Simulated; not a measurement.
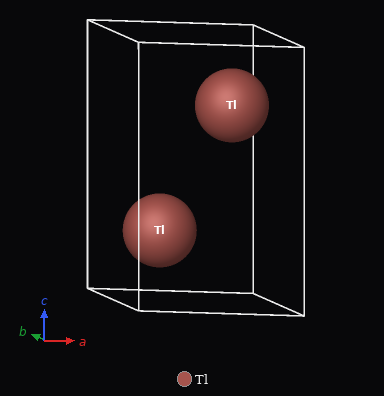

A spheres-only rendering, viewed slightly off an axis. One conventional unit cell is framed, with atoms on its boundary repeated.

Cell constants: a = 3.60 Å, b = 3.60 Å, c = 5.75 Å, α = 90.00°, β = 90.00°, γ = 120.00°.

How many atoms does the box hold, once sharing is allowed for?

Answer. 2 (thallium), counting shared atoms by their share.

What is the Hermann-Mauguin symbol of the space group?

Answer. P6_3/mmc (No. 194), with Tl on 2c.

Name the structure type.

Answer. Hexagonal close-packed (Mg type).

It goes back to a measured structure from the Crystallography Open Database. The cell was then strained or its atoms displaced on purpose. It went into a calculation with the program.

Cost: the PBE single point behind this (2 atoms in its input) took 13 s (wall time) on one thread (processor not recorded). The program was a development build.
